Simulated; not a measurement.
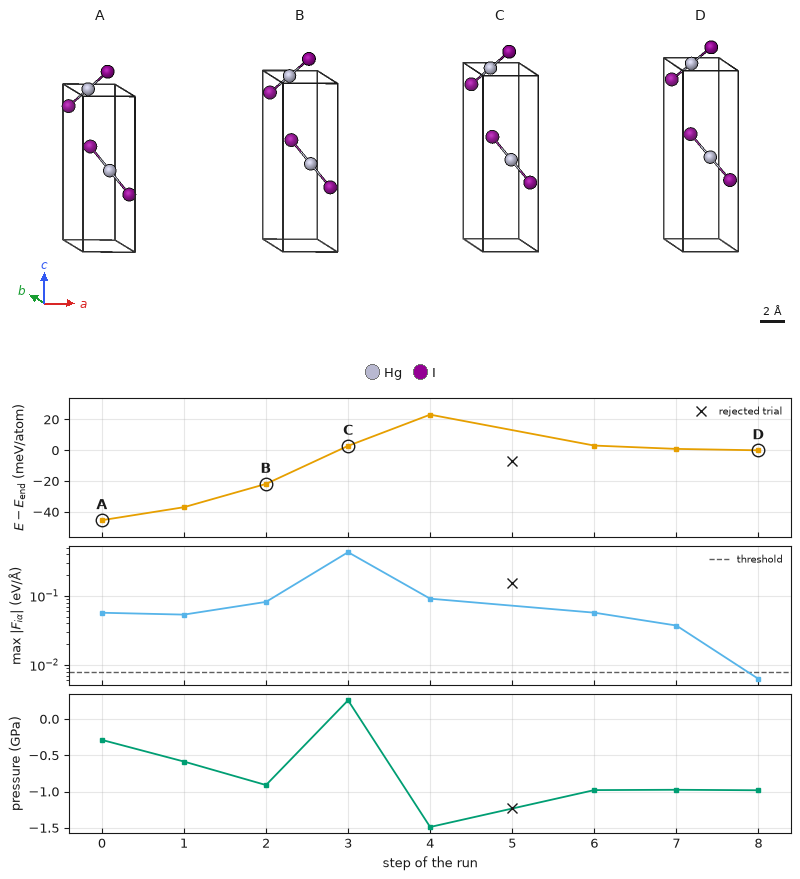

Frames of a relaxation of solid HgI$_{2}$ (set up in Cmc2_1), marked on the history of the run. A ball-and-stick model of the cell of the calculation, seen slightly off an axis.

Case: relaxed at -1 GPa.

The calculation used DFT PBEsol, scalar-relativistic, plane waves, PAW.

The input:
```yaml
crystal:
  lattice:
    - [2.3610765299, -3.6703607619, 0.0]
    - [2.3610765299, 3.6703607619, 0.0]
    - [0.0, 0.0, 13.4999626062]
  atoms:
    - { symbol: Hg, position: [0.350596361, 0.649403639, 0.9957695939] }
    - { symbol: Hg, position: [0.649403639, 0.350596361, 0.4957695939] }
    - { symbol: I, position: [0.0789981134, 0.9210018866, 0.8638439307] }
    - { symbol: I, position: [0.9210018866, 0.0789981134, 0.3638439307] }
    - { symbol: I, position: [0.6198727252, 0.3801272748, 0.1285864754] }
    - { symbol: I, position: [0.3801272748, 0.6198727252, 0.6285864754] }
basis:
  ecutwfc: 420
kpoints:
  mp_grid: { grid: [8, 8, 2] }
hamiltonian:
  xc: pbesol
scf:
  occupations: { method: gaussian, width: 0.02 }
output:
  forces: true
  stress: true
  eigenvalues: true
relax:
  adjacent_minimum: "off"
  f_tol: 0.008
  max_steps: 50
  cell: { stress_tol: 0.08, p_target: -1.0 }
```

Command:
```bash
dft run input.yaml --threads 1 --pin off --max-ram 2560MiB --backend cpu --events-out ev --progress --plain --runs-dir out
```

Describe the path.

The run was cut off at its time limit before the relaxation converged, so the last structure is only a point on the way. The energy rises by 45.4 meV per atom in 7 accepted moves (8 points after the start). With the target pressure of -1 GPa, the enthalpy E + pV changes by −38.8 meV per atom. Largest force component: 0.057 eV/Å at the start, 0.0063 eV/Å at the end. Pressure: −0.29 GPa at the start and −0.98 GPa at the end. The line search rejected the trial step at point 5 of the run, counted from 0. The largest moves relative to the cell, 0.44 Å, are those of I3 and I4. I4 goes along [−1 1 1]. By element the largest moves are I 0.44 Å, Hg 0.18 Å. Cell: a = b 4.364 → 4.625 Å (+6.0 %), c 13.500 → 15.682 Å (+16.2 %), γ 114.5° → 110.1°. Volume +34.6 %. Among the contacts that change: Hg1–I3 2.673 → 2.627 Å. The space group stays Cmc2_1 (No. 36). Cost: 11 min on 1 thread of Arm Neoverse V2 (shared host), peak memory 0.83 GiB. From step 0 to 2: I atoms move most (0.23 Å), volume +20.5 %, energy +23.6 meV per atom. From step 2 to 3: I atoms move most (0.16 Å), volume +8.7 %, energy +24.7 meV per atom. From step 3 to 8: I atoms move most (0.21 Å), volume +2.8 %, energy −2.9 meV per atom.

Limits of the set-up: without a dispersion correction the spacing of layers or molecules that only dispersion holds together is unreliable.
